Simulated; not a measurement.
Input file:

```
crystal:
  lattice:
    - [-1.75465, 1.75465, 1.75465]
    - [1.75465, -1.75465, 1.75465]
    - [1.75465, 1.75465, -1.75465]
  atoms:
    - { symbol: Li, position: [0.0, 0.0, 0.0] }
hamiltonian:
  xc: r2scan
  pseudopotentials: { kind: paw }
  dispersion: d3bjatm
kpoints:
  mp_grid: { grid: [11, 11, 11] }
scf:
  occupations: { method: fermi_dirac, width: 0.05 }
output:
  forces: true
  stress: true
  eigenvalues: true
  write_density: true
  write_potential: true
  elf: true
  volumetric_format: npy
relax:
  f_tol: 0.01
  max_steps: 40
  cell: { stress_tol: 0.05 }
```

Run with:

```sh
dft run input.yaml --threads 2 --pin off --max-ram 5632MiB --backend cpu --events-out ev --progress --plain --runs-dir out
```

Below, planes, directions and counts refer to the conventional cell (a = 3.43 Å, b = 3.43 Å, c = 3.43 Å, α = 90.00°, β = 90.00°, γ = 90.00°).

The fields are those of the run's last geometry, not of the input's.

Space group Im-3m.

All numbers below come from Kohn-Sham DFT of a periodic cell, r2SCAN with D3(BJ)-ATM, built-in PAW.

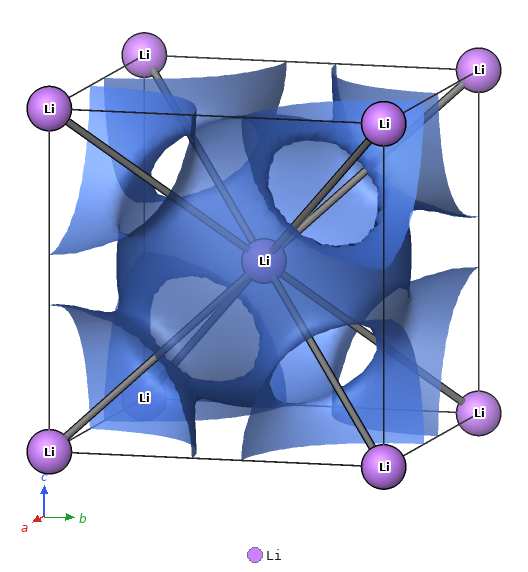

Li. Isosurface of the electron localisation function at 0.6 (blue), seen slightly off an axis. Only the valence region is drawn (cores and ρ < 0.01 e/Å³ removed). Sticks mark near contacts.

Question: Where are the electrons localised?

Answer: The surface consists of one network that runs through the whole crystal, counted in one cell of 2 atoms. Any copies at cell faces, edges or corners count once. There are no localised bonds or lone pairs at this value. Profiles from the grid: Li–Li (2.97 Å): the ELF reaches about 0.50 near the midpoint.

Timing: the run behind this took 2 s of wall time on 2 threads of Intel Xeon Platinum 8488C (Sapphire Rapids), with a peak memory of 0.35 GiB. The host was shared, and the program was a development build.
